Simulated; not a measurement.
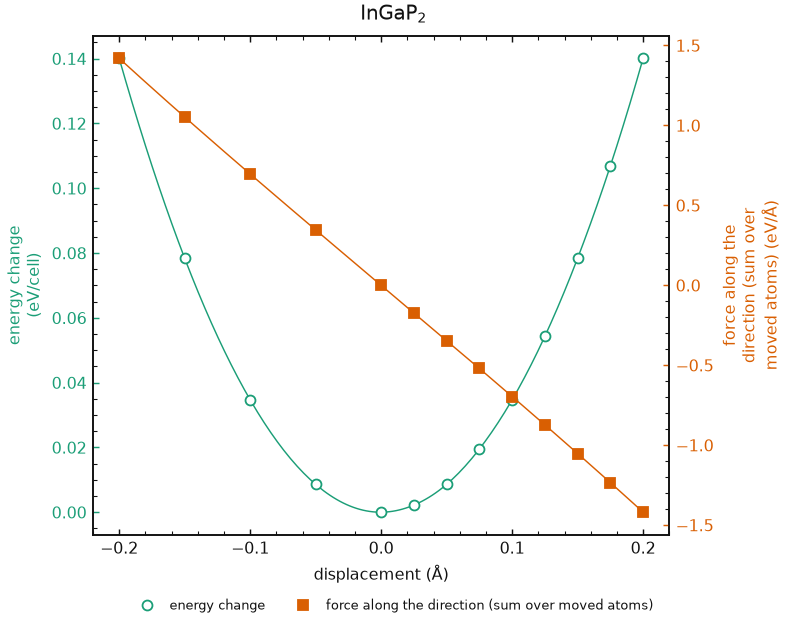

Plotted: energy change and force along the direction (sum over moved atoms) against displacement for InGaP₂, space group R3m (No. 160).

The given structure:
```
CELL_PARAMETERS angstrom
2.02737 1.17050 6.63434
-2.02737 1.17050 6.63434
0.00000 -2.34101 6.63434
ATOMIC_POSITIONS crystal
In 0.50025 0.50025 0.50025
Ga 0.00022 0.00022 0.00022
P 0.11958 0.11958 0.11958
P 0.62996 0.62996 0.62996
```

Method: one atom of a crystal moved along a line, all else fixed, by plane-wave density functional theory with PAW datasets, free energies less that of the undisturbed cell; scalar-relativistic. Level: PBEsol, no spin polarisation.

```json
{"setting": "wave cutoff", "value": "420 eV"}
{"setting": "k mesh", "value": "12×12×12"}
{"setting": "occupations", "value": "Gaussian"}
{"setting": "smearing width", "value": "0.05 eV"}
{"setting": "k shift", "value": "(0, 0, 0) (mesh steps)"}
{"setting": "start", "value": "as given"}
{"setting": "moved atom", "value": "2"}
{"setting": "direction", "value": "(1, 0, 0) (Cartesian unit vector)"}
```

The points at displacement −0.15, −0.05, 0.1 and 0.2 follow from computed ones by symmetry.

Is the starting structure at a minimum along this coordinate?

Yes: the energy rises on both sides of the starting structure, which is therefore a minimum along this path.

What does the force along the direction (sum over moved atoms) do across the range?

It falls from 1.42 eV/Å at displacement −0.200 Å to −1.42 eV/Å at 0.200 Å, and changes sign near 0.000 Å.

Keep in mind: reference crystal is not relaxed.

The computed values:

| displacement (Å) | energy change (eV/cell) | force along the direction (sum over moved atoms) (eV/Å) |
| --- | --- | --- |
| −0.200 | 0.1401 | 1.42 |
| −0.150 | 0.0784 | 1.05 |
| −0.100 | 0.0347 | 0.70 |
| −0.050 | 0.0086 | 0.35 |
| 0.000 | 0.0000 | 0.00 |
| 0.025 | 0.0022 | −0.17 |
| 0.050 | 0.0086 | −0.35 |
| 0.075 | 0.0195 | −0.52 |
| 0.100 | 0.0347 | −0.70 |
| 0.125 | 0.0543 | −0.87 |
| 0.150 | 0.0784 | −1.05 |
| 0.175 | 0.1069 | −1.23 |
| 0.200 | 0.1401 | −1.42 |

Time and hardware: 9 of the runs behind this (PBEsol single point; inputs of 4 atoms) took 10 to 44 s of wall time each (median 43 s), on 2 threads of Intel Xeon 6975P-C (Granite Rapids). Launch command: `dft run input.yaml --threads 2 --pin off --max-ram 5120MiB --backend cpu --events-out ev --progress --plain --runs-dir out`. The hosts were shared, and the program was a development build.
